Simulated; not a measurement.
Single-point calculation of Zr₅S₁₂ (part 2 of 2)

Zr₅S₁₂ (slab, 17 atoms in the cell); DFT PBEsol, scalar-relativistic, plane waves, PAW, spin-polarised; cutoff 420 eV, 8×10×1 k-mesh, Gaussian smearing of 0.05 eV, collinear spins. The structure derives from an entry of the Crystallography Open Database. It belongs to a series of runs on one base structure; here: Zr vacancy.

Geometry of the input (Å; fractional positions):
```
7.2600  0.0000  0.0000
0.0000  5.8500  0.0000
0.0000  0.0000  26.3831
S  0.0000  0.2492  0.3411
S  0.5000  0.2492  0.3411
Zr 0.2500  0.0000  0.3808
Zr 0.7500  0.0000  0.3808
S  0.0000  0.7508  0.4206
S  0.5000  0.7508  0.4206
S  0.2500  0.2492  0.4603
S  0.7500  0.2492  0.4603
Zr -0.0069  -0.0022  0.5012
Zr 0.5069  -0.0022  0.5012
S  0.2500  0.7358  0.5395
S  0.7500  0.7476  0.5353
S  0.0040  0.2251  0.5813
S  0.4960  0.2251  0.5813
Zr 0.2500  -0.0091  0.6111
S  0.1126  0.8898  0.6985
S  0.3874  0.8898  0.6985
```

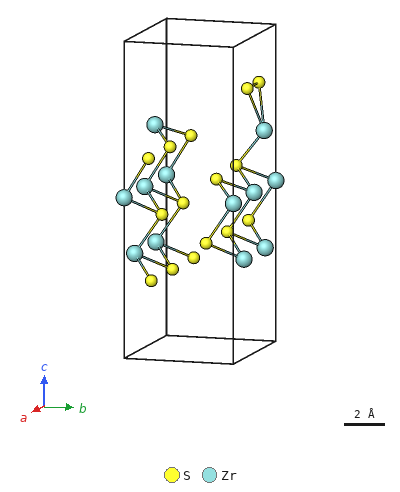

The structure (ball-and-stick view of the cell of the calculation, with the vacuum cut short, seen slightly off an axis). An atom can appear more than once, as a periodic image.

### Output, continued
```
SCF iter   1: F=—  HF=-31280.024770 eV  |F-HF|=—  |Δ(HF+E_count)|=         —  Δρ=3.42e-4 (↑8.16e-5 ↓3.42e-4)  dr2=7.35e-3  dr2_m=4.14e-4  M=1.843 μB ∫|m|=2.035 μB  β_m=1.20  ethr=6.32e-6  p=0.108 e·Å  D=1.75e-2 V/Å  ΔV_dip=-0.46 eV  dr2_dipole=2.33e-3  V_vac-E_F(+/−)=5.60/6.06 eV  ⟨swp⟩=3.3  Hψ=33188  notcnv=0
efield: sawtooth ramp at fractional position 0.9800 (handed on by an earlier solve), width 0.0400; the density the first Hamiltonian is built on has a dipole p = 0.108 e·Å; the dipole correction subtracts the counter field D = 1.75e-2 V/Å, which shifts the + side's vacuum level by -0.46 eV against the − side's; the planar-averaged density in the ramp window peaks in size at 2.0e-8 e/Å³
preconditioner: auto → LDOS  [metal: Δε(μ)=0.006 eV  Ē_g=7.228 eV  σ=0.050 eV  W_gap=0.06  n_scr=130 (ndim 8)  ℏωp=10.6 eV  f_vac=0.590  D(μ)=6.77/eV (n_scr^D=18)]
spin=Collinear: LDOS preconditioning applied to the charge; magnetization (m = ρ↑ − ρ↓) channel mixes plain (no charge-response kernel on spin).
SCF iter   2: F=—  HF=-31280.025233 eV  |F-HF|=—  |Δ(HF+E_count)|=   4.63e-4  Δρ=1.65e-4 (↑9.77e-5 ↓1.65e-4)  dr2=6.33e-3  dr2_m=3.16e-5  M=1.818 μB ∫|m|=2.008 μB  β_m=0.39  ethr=5.57e-6  p=0.109 e·Å  D=1.76e-2 V/Å  ΔV_dip=-0.47 eV  dr2_dipole=2.05e-3  V_vac-E_F(+/−)=5.60/6.06 eV  ⟨swp⟩=1.0  Hψ=5040  notcnv=0
density mixer auto → msr1: a metal under ldos (density of states about μ 0.73 of a free-electron gas's, 130 screened modes)
SCF iter   3: F=—  HF=-31280.024798 eV  |F-HF|=—  |Δ(HF+E_count)|=   4.35e-4  Δρ=1.69e-4 (↑1.69e-4 ↓7.31e-5)  dr2=1.76e-3  dr2_m=1.34e-4  M=1.782 μB ∫|m|=1.971 μB  β_m=0.70  ethr=4.80e-6  p=0.112 e·Å  D=1.81e-2 V/Å  ΔV_dip=-0.48 eV  dr2_dipole=5.41e-4  V_vac-E_F(+/−)=5.59/6.06 eV  ⟨swp⟩=1.1  Hψ=5123  notcnv=0
SCF iter   4: F=—  HF=-31280.025030 eV  |F-HF|=—  |Δ(HF+E_count)|=   2.33e-4  Δρ=6.14e-5 (↑4.22e-5 ↓6.14e-5)  dr2=1.76e-4  dr2_m=1.92e-5  M=1.772 μB ∫|m|=1.961 μB  β_m=0.64  ethr=1.33e-6  p=0.113 e·Å  D=1.83e-2 V/Å  ΔV_dip=-0.48 eV  dr2_dipole=1.63e-5  V_vac-E_F(+/−)=5.59/6.07 eV  ⟨swp⟩=1.8  Hψ=5225  notcnv=0
SCF iter   5: F=—  HF=-31280.025028 eV  |F-HF|=—  |Δ(HF+E_count)|=   2.02e-6  Δρ=4.00e-5 (↑3.08e-5 ↓4.00e-5)  dr2=6.46e-5  dr2_m=9.23e-6  M=1.772 μB ∫|m|=1.959 μB  β_m=0.63  ethr=1.33e-7  p=0.113 e·Å  D=1.82e-2 V/Å  ΔV_dip=-0.48 eV  dr2_dipole=6.14e-6  V_vac-E_F(+/−)=5.59/6.07 eV  ⟨swp⟩=2.0  Hψ=7175  notcnv=0
SCF iter   6: F=—  HF=-31280.024525 eV  |F-HF|=—  |Δ(HF+E_count)|=   5.03e-4  Δρ=1.84e-5 (↑1.30e-5 ↓1.84e-5)  dr2=2.87e-5  dr2_m=1.80e-6  M=1.769 μB ∫|m|=1.954 μB  β_m=0.72  ethr=4.90e-8  p=0.112 e·Å  D=1.81e-2 V/Å  ΔV_dip=-0.48 eV  dr2_dipole=7.76e-6  V_vac-E_F(+/−)=5.59/6.07 eV  ⟨swp⟩=2.0  Hψ=7119  notcnv=0
SCF iter   7: F=—  HF=-31280.024526 eV  |F-HF|=—  |Δ(HF+E_count)|=   8.69e-7  Δρ=6.91e-6 (↑5.87e-6 ↓6.91e-6)  dr2=5.84e-6  dr2_m=1.15e-7  M=1.769 μB ∫|m|=1.952 μB  β_m=0.60  ethr=2.18e-8  p=0.112 e·Å  D=1.81e-2 V/Å  ΔV_dip=-0.48 eV  dr2_dipole=1.65e-7  V_vac-E_F(+/−)=5.59/6.07 eV  ⟨swp⟩=2.2  Hψ=6841  notcnv=0
SCF iter   8: F=—  HF=-31280.024525 eV  |F-HF|=—  |Δ(HF+E_count)|=   5.93e-7  Δρ=2.78e-6 (↑2.78e-6 ↓2.22e-6)  dr2=4.12e-7  dr2_m=4.03e-8  M=1.769 μB ∫|m|=1.952 μB  β_m=0.58  ethr=4.43e-9  p=0.112 e·Å  D=1.81e-2 V/Å  ΔV_dip=-0.48 eV  dr2_dipole=1.49e-8  V_vac-E_F(+/−)=5.59/6.07 eV  ⟨swp⟩=2.0  Hψ=6969  notcnv=0
SCF iter   9: F=—  HF=-31280.024525 eV  |F-HF|=—  |Δ(HF+E_count)|=   4.34e-8  Δρ=1.40e-6 (↑1.40e-6 ↓1.04e-6)  dr2=3.79e-8  dr2_m=1.20e-8  M=1.768 μB ∫|m|=1.951 μB  β_m=0.59  ethr=7.58e-11  p=0.112 e·Å  D=1.81e-2 V/Å  ΔV_dip=-0.48 eV  dr2_dipole=1.97e-10  V_vac-E_F(+/−)=5.59/6.07 eV  ⟨swp⟩=14.5  Hψ=40994  notcnv=0
SCF iter  10: F=—  HF=-31280.024525 eV  |F-HF|=—  |Δ(HF+E_count)|=   3.28e-8  Δρ=6.09e-7 (↑6.09e-7 ↓5.79e-7)  dr2=7.40e-9  dr2_m=3.11e-9  M=1.768 μB ∫|m|=1.951 μB  β_m=0.63  ethr=2.87e-11  p=0.112 e·Å  D=1.81e-2 V/Å  ΔV_dip=-0.48 eV  dr2_dipole=7.31e-10  V_vac-E_F(+/−)=5.59/6.07 eV  ⟨swp⟩=12.0  Hψ=34066  notcnv=0
SCF iter  11: F=-31280.024525 eV  HF=-31280.024525 eV  |F-HF|=5.02e-10  |Δ(HF+E_count)|=   8.50e-9  Δρ=2.44e-7 (↑2.44e-7 ↓2.44e-7)  dr2=1.68e-9  dr2_m=5.25e-10  M=1.768 μB ∫|m|=1.951 μB  ethr=5.61e-12  p=0.112 e·Å  D=1.81e-2 V/Å  ΔV_dip=-0.48 eV  dr2_dipole=2.49e-10  V_vac-E_F(+/−)=5.59/6.07 eV  ⟨swp⟩=9.7  Hψ=31248  notcnv=0
SCF 1 converged in 11 iterations: F = -31280.024525 eV  dr2 = 1.68e-9
  greatest PAW one-centre occupation: 0.996 electrons in one spin orbital (limit 2), on the Zr atom at site 14 (counted from 0), in its partial waves of l = 0
WARN: The output density's exchange-correlation potential varies sharply where the density is thin. Do not read a vacuum level from v_tot or v_xc, or from such a field of the output density. On a cell that repeats whose density bears no net charge and no dipole along the vacuum's axis use v_es (v_loc + v_h of the components); under efield.dipole_correction with no amplitude use v_es + v_field, which holds any external_charges[].barrier, or the levels of the report's work_function block, which leave it out; under a non-zero efield.amplitude the vacuum is tilted and has no level; on a cell that repeats and bears such a dipole with no correction it is tilted too, and efield.dipole_correction with no amplitude gives each side of its ramp a level where efield: is served; in a cell that repeats whose density bears a net charge (total_charge, or a fill off its count) it is curved and has none; of a slab under crystal.periodic whose density bears no net charge use v_es, which has a level on each side, short of where the two are joined; of another it falls or rises all the way out and has none; of a slab beside external_charges read slab_vacuum_level instead, which it has where they leave it neutral. The grid or the basis barely resolves most such structure, and the values can differ between equally converged runs; as a rule a tighter scf.convergence.dr2_threshold does not remove it. Where the density itself ripples (under the LDA too) a higher basis.ecutwfc lessens it. The files hold the spikes' plane waves up to the density's cutoff. Files: v_tot_of_output_density and the like, and their columns of v_z.tsv (output.write_potential); v_xc_of_output_density and the like, and their columns of v_comp_z.tsv (output.write_potential_components). Measured: with its Gaussian average of σ = 0.25 Å subtracted twice, the exchange-correlation potential is over 0.1 eV at 4124 of the grid points where the equally averaged density (valence and model cores) is under 1e-3 e/Å³, and 1.37 eV at the most among them, at an averaged density of 4.2e-4 e/Å³. The input density's (outcome.potential() and, of a run that writes arrays, v_tot and v_xc) is over 0.1 eV, so measured, at 4104 points of its own thin density, 1.37 eV at the most. See output.write_potential in the manual, Limitations
SCF converged after 11 iterations
Magnetization: 1.7683 μB (66.8841 up, 65.1159 down)
Absolute magnetization: 1.9476 μB (∫|ρ↑−ρ↓|, with the PAW one-centre terms)
Spin contamination: 0.0229 ħ² per cell (⟨S²⟩ above its minimum at these occupations)
Per-site moments (μB) at R_I (Å): [(0.019203397460124342, 1.0530905095430374), (0.019203397460124304, 1.0530905095430374), (-0.002095218992853253, 1.0530905018069032), (0.0007305693249534162, 1.0530905018069032), (0.02100614326144032, 1.0530905095430374), (0.021006143261440315, 1.0530905095430374), (0.019585667892257234, 1.0530905018069032), (0.01578652653403782, 1.0469564873693435), (-0.00874223252572558, 1.0159053305954198), (-0.00874223252572563, 1.0159053305954198), (0.010813951221946705, 0.9924789336453266), (0.17811563798467864, 1.0159053305954198), (0.12928077613880593, 0.9834476141802694), (0.12928077613880584, 0.9834476141802694), (-0.01877801424523189, 0.9834476141802694), (0.2237998515291025, 0.8228306799838287), (0.22379985152910248, 0.8228306799838287)]
Free energy (F): -31280.024525 eV
Harris-Foulkes:  -31280.024525 eV  (|F-HF|=5.02e-10)
Internal energy: -31280.015762 eV  (E = F + TS)
E sigma→0 (E₀):  -31280.020144 eV
Entropy (-TS):   -0.008764 eV (-0.516 meV/atom)
Fermi energy:    -1.538529 eV
Dipole field:    D = 0.018098 V/Å  (p = 0.112069 e·Å, saw-weighted, corrected)
Work function:   Φ+ = 5.5932 eV   Φ− = 6.0707 eV
Levels:          The Fermi level and band energies are counted from a zero that moves with the ramp; work functions are not
--- Per-component energies (eV) ---
  E_band       = -1908.090000
  E_kinetic    = 2932.519937
  E_local      = -74270.661776  (includes V_loc(G=0)·N_el)
  E_nonlocal   = 744.763864
  E_hartree    = 35569.622567
  E_xc         = -1949.235865
  E_vxc        = -1990.648197  (∫ρ·V_xc dr)
  E_paw        = -21507.505087  (= ΣΔE_a)
  E_vpaw       = -463.797141  (= ΣTr[D̂ρ^β])
  E_aug_tail   = 0.000132  (compensation charges beyond the density's cutoff)
  E_efield     = 0.001014  (sawtooth field / dipole correction)
  E_vefield    = 0.492840  (∫n·V_field dr)
  E_ewald      = 27198.907458
  E_core_change = 1.571994  (= ΣΔE_core)
  E_smearing   = -0.008764  (= −TS)
  E_closure    = 0.000000  (closes the sum)
  Σ components = -31280.024525   (vs F -31280.024525, Δ=0.00e0)
--- Forces (eV/Å), atoms counted from 1 ---
  atom   1  S     -0.08373796    -1.37646714     0.42357491
  atom   2  S      0.08373796    -1.37646714     0.42357491
  atom   3  Zr     0.00000000     2.06563090     0.70678706
  atom   4  Zr     0.00000000     1.83029226     0.13890781
  atom   5  S      0.04553589    -0.13425509    -0.35967668
  atom   6  S     -0.04553589    -0.13425509    -0.35967668
  atom   7  S      0.00000000    -0.69340896    -0.61343723
  atom   8  S      0.00000000    -0.17161425    -0.36041264
  atom   9  Zr    -0.00262760    -0.01053333    -0.00491886
  atom  10  Zr     0.00262760    -0.01053333    -0.00491886
  atom  11  S      0.00000000    -0.00216353     0.01450284
  atom  12  S      0.00000000     0.01665815     0.00159677
  atom  13  S     -0.01970254     0.00998883    -0.00155668
  atom  14  S      0.01970254     0.00998883    -0.00155668
  atom  15  Zr     0.00000000    -0.02949303     0.01308261
  atom  16  S      0.00623889     0.00331739    -0.00794158
  atom  17  S     -0.00623889     0.00331739    -0.00794158
  max |Σ_I F_I| component: 1.06e-5 eV/Å
--- Band table (eV; the first three rows and the last of 60) ---
  k-point 0 ↑: bands = ["-50.3779", "-50.3009", "-50.0428", "-50.0306", "-49.8135", "-28.5607", "-28.4550", "-28.4544", "-28.3856", "-28.3108", "-28.2656", "-28.2388", "-28.1720", "-28.1480", "-28.1465", "-28.1226", "-28.0351", "-28.0268", "-27.9776", "-27.8819", "-16.6871", "-13.9056", "-13.2494", "-13.0473", "-12.9871", "-12.8930", "-12.7953", "-12.5684", "-12.5018", "-12.1612", "-12.0200", "-11.9204", "-6.0401", "-5.6986", "-5.5028", "-5.4557", "-5.4065", "-5.3408", "-5.1684", "-4.4498", "-4.3978", "-4.3549", "-4.2037", "-4.1776", "-3.9754", "-3.9461", "-3.8857", "-3.7732", "-3.7728", "-3.6789", "-3.6008", "-3.4764", "-3.2710", "-3.2622", "-3.1655", "-3.0386", "-2.8143", "-2.7348", "-2.6129", "-2.3565", "-2.2074", "-2.1811", "-2.0850", "-2.0695", "-1.9220", "-1.5768", "-1.5268", "-0.1511", "-0.0878", "0.1561", "0.2161", "0.7167", "0.8194", "1.0678", "1.3723", "1.5019", "1.6339", "1.6713", "1.7401", "1.9495", "1.9549", "2.2054", "2.2508", "2.3472"]
  k-point 1 ↑: bands = ["-50.3779", "-50.3009", "-50.0428", "-50.0306", "-49.8135", "-28.5607", "-28.4551", "-28.4544", "-28.3856", "-28.3108", "-28.2656", "-28.2388", "-28.1720", "-28.1480", "-28.1466", "-28.1226", "-28.0352", "-28.0268", "-27.9775", "-27.8819", "-16.6870", "-13.8863", "-13.2485", "-13.0498", "-12.9965", "-12.8996", "-12.7913", "-12.5694", "-12.5112", "-12.1679", "-12.0148", "-11.9200", "-6.0405", "-5.6759", "-5.4908", "-5.4573", "-5.4099", "-5.3443", "-5.1750", "-4.5654", "-4.4459", "-4.3148", "-4.2065", "-4.1467", "-3.9933", "-3.9738", "-3.9086", "-3.7680", "-3.7130", "-3.6529", "-3.5651", "-3.4583", "-3.3502", "-3.1673", "-3.1670", "-3.0131", "-2.7848", "-2.7452", "-2.5854", "-2.3325", "-2.2403", "-2.1696", "-2.0810", "-2.0573", "-1.9099", "-1.6492", "-1.5263", "-0.1619", "-0.0935", "0.1512", "0.2207", "0.7252", "0.8146", "1.0741", "1.3584", "1.4987", "1.6377", "1.6821", "1.7343", "1.9468", "1.9550", "2.2147", "2.2513", "2.3557"]
  k-point 2 ↑: bands = ["-50.3779", "-50.3009", "-50.0428", "-50.0306", "-49.8135", "-28.5607", "-28.4551", "-28.4543", "-28.3857", "-28.3109", "-28.2656", "-28.2388", "-28.1720", "-28.1480", "-28.1467", "-28.1226", "-28.0353", "-28.0268", "-27.9775", "-27.8819", "-16.6865", "-13.8312", "-13.2483", "-13.0563", "-13.0175", "-12.9189", "-12.7941", "-12.5718", "-12.5266", "-12.1851", "-12.0015", "-11.9192", "-6.0411", "-5.6500", "-5.4634", "-5.4609", "-5.4109", "-5.3550", "-5.1513", "-4.6853", "-4.5185", "-4.4677", "-4.1505", "-4.1237", "-3.9987", "-3.9699", "-3.9165", "-3.7802", "-3.6733", "-3.6128", "-3.4540", "-3.4208", "-3.4153", "-3.1742", "-3.0777", "-2.9290", "-2.7567", "-2.7145", "-2.5073", "-2.3285", "-2.2783", "-2.1474", "-2.0776", "-2.0600", "-1.8752", "-1.7765", "-1.5255", "-0.1948", "-0.1033", "0.1352", "0.2261", "0.7428", "0.8010", "1.0907", "1.3238", "1.4891", "1.6468", "1.6993", "1.7303", "1.9535", "1.9557", "2.2239", "2.2527", "2.3691"]
  k-point 29 ↓: bands = ["-50.3770", "-50.3029", "-50.0464", "-50.0424", "-49.8308", "-28.5571", "-28.4575", "-28.3826", "-28.3774", "-28.3197", "-28.3146", "-28.2070", "-28.1940", "-28.1619", "-28.1578", "-28.1338", "-28.0986", "-28.0535", "-27.9838", "-27.9028", "-16.3709", "-13.2919", "-13.2503", "-13.1335", "-13.0685", "-12.9538", "-12.5545", "-12.5314", "-12.4594", "-12.1512", "-12.1463", "-11.3975", "-5.7189", "-5.4100", "-5.1198", "-5.1074", "-4.8535", "-4.8451", "-4.7945", "-4.7417", "-4.7148", "-4.6107", "-4.4398", "-4.2141", "-4.0181", "-3.7658", "-3.6861", "-3.6779", "-3.6019", "-3.4340", "-3.3745", "-3.2658", "-3.2631", "-3.1700", "-3.0888", "-3.0405", "-2.9408", "-2.7051", "-2.5381", "-2.5209", "-2.3173", "-2.2443", "-2.0874", "-1.9880", "-1.9025", "-1.4392", "-1.2557", "0.1149", "0.1773", "0.6149", "0.6432", "0.9592", "0.9736", "1.1609", "1.3129", "1.3708", "1.5183", "1.5316", "1.6133", "1.8994", "1.9080", "2.0164", "2.0501", "2.2897"]
--- Löwdin populations: 17 sites ---
  site symbol       q [e]    m [muB]
     0      S      6.3992     0.0281
     1      S      6.3992     0.0281
     2     Zr     11.1705    -0.0063
     3     Zr     11.1585     0.0002
     4      S      6.3351     0.0277
     5      S      6.3351     0.0277
     6      S      6.2810     0.0261
     7      S      6.2243     0.0189
     8     Zr     11.2790    -0.0224
     9     Zr     11.2790    -0.0224
    10      S      6.2780     0.0148
    11      S      6.2470     0.2699
    12      S      6.2611     0.2066
    13      S      6.2611     0.2066
    14     Zr     11.2824    -0.0457
    15      S      6.0033     0.5049
    16      S      6.0033     0.5049
  spilling = 0.006082 (of n_electrons = 132.000000)
--- Band densities, each state counted as filled ---
  window                                       electrons  max residual (eV)  cut levels
  e_range: [-2, -1]                  8.862500 + 9.175000             5.2e-9           0
  e_range: [-1, -0.5]                5.175000 + 4.162500             6.1e-9           0
  e_range: [-0.5, -0.25]             1.537500 + 1.612500             6.7e-9           0
  e_range: [-0.25, 0]                1.275000 + 1.000000             6.5e-9           0
  e_range: [0, 0.25]                 0.150000 + 0.912500             1.7e-6           0
  e_range: [0.25, 0.5]               0.000000 + 1.000000             3.5e-6           0
  e_range: [0.5, 1]                  0.000000 + 0.000000                  -           0
  e_range: [1, 1.5]                  0.650000 + 0.425000             2.3e-6           0
```

### File band_densities.tsv
```
# window	n_electrons_up	n_electrons_dn	max_residual_ev	n_cut_levels
# fermi_ev = -1.538529
# range_zeros_ev = -1.538529 -1.538529
# range_zeros_ev: from where a range's energies are measured, in spin up and in spin down where the run solves two channels
e_range_-2_-1	8.862500	9.175000	5.236e-9	0
e_range_-1_-0.5	5.175000	4.162500	6.121e-9	0
e_range_-0.5_-0.25	1.537500	1.612500	6.724e-9	0
e_range_-0.25_0	1.275000	1.000000	6.492e-9	0
e_range_0_0.25	0.150000	0.912500	1.706e-6	0
e_range_0.25_0.5	0.000000	1.000000	3.535e-6	0
e_range_0.5_1	0.000000	0.000000	-	0
e_range_1_1.5	0.650000	0.425000	2.254e-6	0
```

### Key numbers

- outcome: converged
- electrons treated: 132
- free energy: −31280.0245 eV
- work function, top face: 5.59 eV
- work function, bottom face: 6.07 eV
- Fermi energy: −1.539 eV
- gap on the k-point mesh: none (metallic)
- net moment of the cell: 1.77 μB
- integrated absolute moment: 1.95 μB
- work function (upper face): 5.59 eV
- largest force (length of the vector): 2.183 eV/Å
- hardware: 4 threads of Arm Neoverse V1, 24 GiB of memory available, shared host
- wall time: 5.7 min (CPU time 23 min)
- peak memory: 4.8 GiB

### Remarks

The program warns: no lower state was ruled out; the exchange-correlation potential is rough where the density is thin.
